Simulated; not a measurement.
The input:

```yaml
crystal:
  lattice:
    - [5.0605222284, 0.0, 0.0]
    - [-2.5302611142, 4.3825408062, 0.0]
    - [0.0, 0.0, 5.54135331]
  atoms:
    - { symbol: Si, position: [0.5, 0.0, 0.0] }
    - { symbol: Si, position: [0.5, 0.5, 0.6666666667] }
    - { symbol: Si, position: [0.0, 0.5, 0.3333333333] }
    - { symbol: O, position: [0.20860537, 0.79139463, 0.1666666667] }
    - { symbol: O, position: [0.20860537, 0.41721074, 0.5] }
    - { symbol: O, position: [0.41721074, 0.20860537, 0.8333333333] }
    - { symbol: O, position: [0.79139463, 0.20860537, 0.1666666667] }
    - { symbol: O, position: [0.79139463, 0.58278926, 0.5] }
    - { symbol: O, position: [0.58278926, 0.79139463, 0.8333333333] }
hamiltonian:
  xc: r2scan
  pseudopotentials: { kind: paw }
kpoints:
  mp_grid: { grid: [6, 6, 5] }
  band_path:
    path:
      - [[0.0, 0.0, 0.0], [0.5, 0.0, 0.0], [0.3333333333, 0.3333333333, 0.0], [0.0, 0.0, 0.0], [0.0, 0.0, 0.5], [0.5, 0.0, 0.5], [0.3333333333, 0.3333333333, 0.5], [0.0, 0.0, 0.5]]
      - [[0.5, 0.0, 0.5], [0.5, 0.0, 0.0]]
      - [[0.3333333333, 0.3333333333, 0.0], [0.3333333333, 0.3333333333, 0.5]]
    npoints: 10
scf:
  occupations: { method: fermi_dirac, width: 0.05 }
  n_extra_bands: 22
output:
  forces: true
  stress: true
  eigenvalues: true
  fatbands: false
```

System: SiO₂, space group P6_422 (No. 181), 9 atoms in the cell.

Level of theory: r2SCAN, built-in PAW, no spin polarisation, no spin-orbit coupling, 6×6×5 k mesh, 500 eV cutoff.

What does the calculation give for the electronic structure? The path is Γ–M–K–Γ–A–L–H–A|L–M|K–H.

The bands leave a gap. The gap along this path is 6.30 eV and indirect, from the valence-band top between Γ and A to the conduction-band bottom at Γ; the smallest direct gap is 6.50 eV, at Γ. At M the top valence band lies only 0.01 eV lower. The top valence band spans 0.7 eV and the lowest conduction band 3.3 eV. The direct gaps are 8.43 eV at M, 6.50 eV at Γ and 8.18 eV at A.

The PAW data sets were made with another functional. LDA, GGA and most meta-GGA functionals understate gaps. The usual form of SiO2 is α-quartz.

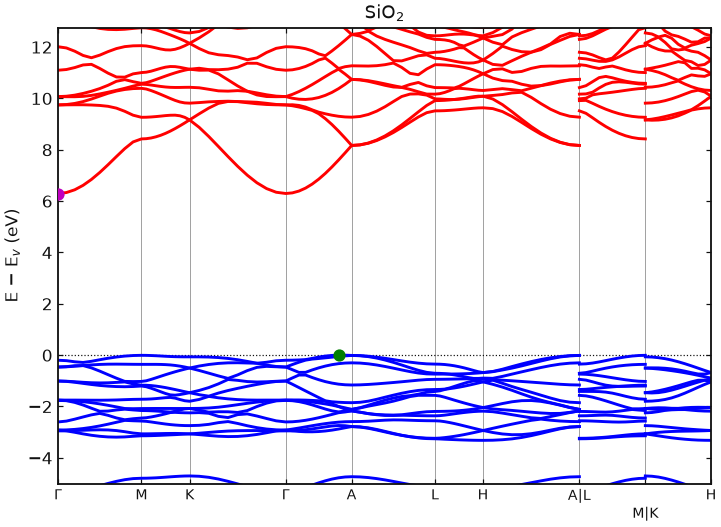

Band structure. Energies are counted from the top of the valence band.

Run time: the r2SCAN band structure behind this (9 atoms in its input) took 13 s of wall time on 4 threads of Arm Neoverse V2, with a peak memory of 0.82 GiB. Command: `dft run input.yaml --threads 4 --pin off --max-ram 11264MiB --backend cpu --events-out ev --progress --plain --runs-dir out`. The host was shared, so the time is rough. The program was a development build.
